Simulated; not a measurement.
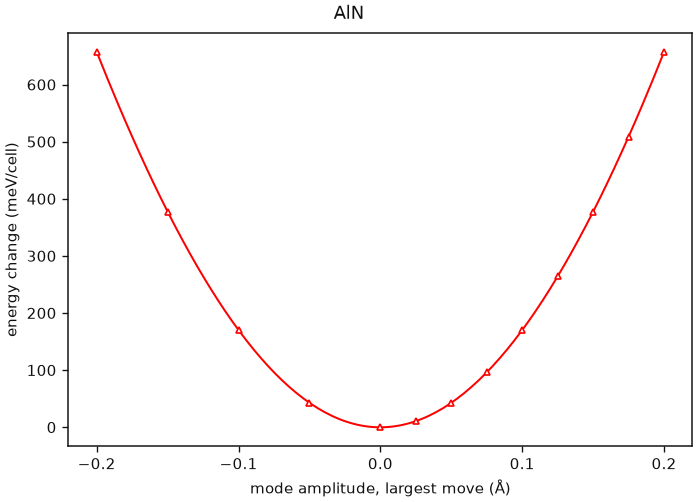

The picture above shows the energy change against mode amplitude for AlN, space group F-43m (No. 216).

Structure:
```
CELL_PARAMETERS angstrom
0.00000 2.18490 2.18490
2.18490 0.00000 2.18490
2.18490 2.18490 0.00000
ATOMIC_POSITIONS crystal
Al 0.00000 0.00000 0.00000
N 0.75000 0.75000 0.75000
```

Displacement pattern for amplitude 1 (x, y, z for each atom, in the order of the cell):
```csv
atom,x,y,z
Al1,-0.52,0.00,0.00
N2,1.00,0.00,0.00
```

How it was computed, with an electronic-structure code: a normal mode of the cell frozen into a crystal at growing amplitude, by plane-wave density functional theory with PAW datasets, free energies less that of the undisturbed cell, pressure positive in compression; scalar-relativistic. Level: r2SCAN, no spin polarisation.

- wave cutoff: 500 eV
- k mesh: 10×10×10
- occupations: Gaussian
- smearing width: 0.05 eV
- k shift: (0, 0, 0) (mesh steps)
- start: relaxed

The points at mode amplitude −0.15, −0.05, 0.1 and 0.2 follow from computed ones by symmetry.

From this curve and the settings, what does the calculation give for the force along the mode, pressure and gap on the k mesh at the same points?

The force along the mode falls from 6.3 eV/Å at mode amplitude −0.200 Å to −6.3 eV/Å at 0.200 Å, and changes sign near 0.000 Å. The pressure goes from 11.1 GPa at mode amplitude −0.200 Å to 11.1 GPa at 0.200 Å, not monotonically, with a low of 0.0 GPa at 0.000 Å. The gap on the k mesh stays open and runs from 3.191 eV at mode amplitude −0.200 Å to 3.191 eV at 0.200 Å, with its largest value, 3.941 eV, at 0.000 Å.

| mode amplitude, largest move (Å) | force along the mode (eV/Å) | pressure (GPa) | gap on the k mesh (eV) |
| --- | --- | --- | --- |
| −0.200 | 6.3 | 11.1 | 3.191 |
| −0.150 | 4.9 | 6.4 | 3.357 |
| −0.100 | 3.4 | 2.9 | 3.540 |
| −0.050 | 1.7 | 0.7 | 3.736 |
| 0.000 | 0.0 | 0.0 | 3.941 |
| 0.025 | −0.9 | 0.2 | 3.838 |
| 0.050 | −1.7 | 0.7 | 3.736 |
| 0.075 | −2.6 | 1.6 | 3.636 |
| 0.100 | −3.4 | 2.9 | 3.540 |
| 0.125 | −4.2 | 4.5 | 3.447 |
| 0.150 | −4.9 | 6.4 | 3.357 |
| 0.175 | −5.6 | 8.6 | 3.272 |
| 0.200 | −6.3 | 11.1 | 3.191 |

Run times: 9 of the runs behind this (r2SCAN single point; inputs of 2 atoms) needed 1.4 to 4.4 s of wall time each (median 3.4 s), on 2 threads of Intel Xeon Platinum 8259CL (Skylake/Cascade Lake) or virtual AMD Turin (Zen 5). Launch command: `dft run input.yaml --threads 2 --pin off --max-ram 5120MiB --backend cpu --events-out ev --progress --plain --runs-dir out`. The hosts were shared, so the times are rough. The program was a development build.
